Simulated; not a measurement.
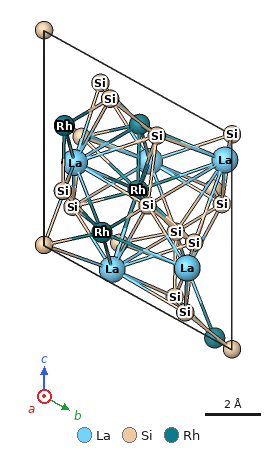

Starting structure of a defect cell of composition LaSi3Rh. Style: ball-and-stick. Shown: the cell of the calculation (origin shifted), along the a axis.

Atoms near the defect were shaken at random by about 0.03 Å in each direction, so part of the fall in energy undoes that.

Method: DFT PBE, scalar-relativistic, plane waves, PAW.

Input file:
```yaml
crystal:
  lattice:
    - [-6.4294647117, -2.1431549039, 4.9380264147]
    - [-2.1431549039, 6.4294647117, -4.9380264147]
    - [2.1431549039, -6.4294647117, -4.9380264147]
  atoms:
    - { symbol: La, position: [0.4, 0.599965072, 0.799965072] }
    - { symbol: La, position: [1.0, 0.999965072, 0.999965072] }
    - { symbol: La, position: [0.2, 0.799965072, 0.399965072] }
    - { symbol: La, position: [0.8, 0.199965072, 0.599965072] }
    - { symbol: La, position: [0.6, 0.399965072, 0.199965072] }
    - { symbol: Si, position: [0.7897901776, 0.5389796464, 0.9390541588] }
    - { symbol: Rh, position: [0.4, 0.9457732269, 0.1457732269] }
    - { symbol: Rh, position: [0.6, 0.7457732269, 0.5457732269] }
    - { symbol: Rh, position: [0.2, 0.1457732269, 0.7457732269] }
    - { symbol: Rh, position: [1.0, 0.3457732269, 0.3457732269] }
    - { symbol: Si, position: [0.4, 0.1888452997, 0.3888452997] }
    - { symbol: Si, position: [0.0, 0.5888452997, 0.5888452997] }
    - { symbol: Si, position: [0.2, 0.3888452997, 0.9888452997] }
    - { symbol: Si, position: [0.7999097993, 0.7838586254, 0.186977612] }
    - { symbol: Si, position: [0.6, 0.9888452997, 0.7888452997] }
    - { symbol: Si, position: [0.5, 0.7377087057, 0.2377087057] }
    - { symbol: Si, position: [0.1, 0.1377087057, 0.4377087057] }
    - { symbol: Si, position: [0.3, 0.9377087057, 0.8377087057] }
    - { symbol: Rh, position: [0.8969835654, 0.3369270107, 0.0344149102] }
    - { symbol: Si, position: [0.6957572996, 0.5323014664, 0.6331528059] }
    - { symbol: Si, position: [0.7, 0.0377087057, 0.1377087057] }
    - { symbol: Si, position: [0.3, 0.4377087057, 0.3377087057] }
    - { symbol: Si, position: [0.4985445371, 0.237472153, 0.7414539865] }
    - { symbol: Si, position: [0.0966982925, 0.6361153644, 0.9356863333] }
    - { symbol: Si, position: [0.9, 0.8377087057, 0.5377087057] }
basis:
  ecutwfc: 420
  xc_grid: 2
kpoints:
  mp_grid: { grid: [3, 3, 3], shift: [0.0, 0.0, 0.0] }
hamiltonian:
  xc: pbe
scf:
  occupations: { method: gaussian, width: 0.05 }
output:
  forces: true
  stress: false
  eigenvalues: true
  write_density: true
  write_potential: true
  elf: true
  volumetric_format: npy
relax:
  adjacent_minimum: "off"
  f_tol: 0.03
  max_steps: 40
```

Run as
```bash
dft run input.yaml --threads 8 --pin off --max-ram 14336MiB --backend cpu --events-out ev --progress --plain --runs-dir out
```

Where does the relaxation end?

Rh19 moves most: 0.33 Å along [−1 1 −3]. By element the largest moves are Rh 0.33 Å, Si 0.28 Å, La 0.20 Å. The cell stays as it was. Some distances before and after: La4–Si14 4.094 → 3.624 Å, La4–Si6 3.400 → 3.829 Å, Rh10–Rh19 2.417 → 2.832 Å, Rh19–Si24 3.017 → 2.672 Å. The energy falls by 1.027 eV per cell of the calculation in 4 geometry steps. The largest force component goes from 2.8 to 0.024 eV/Å.

After the run, drawn alike:

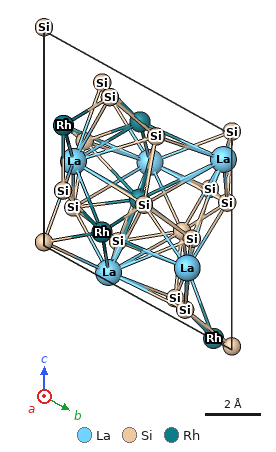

Limits of the set-up: the periodic images lie only 8.4 Å apart, so the values are limited by the cell's size.

Time and hardware: the PBE relaxation behind this (25 atoms in its input) took 61 s of wall time on 8 threads of Intel Xeon Platinum 8488C (Sapphire Rapids), with a peak memory of 2.6 GiB. The host was shared with other jobs. The program was a development build.
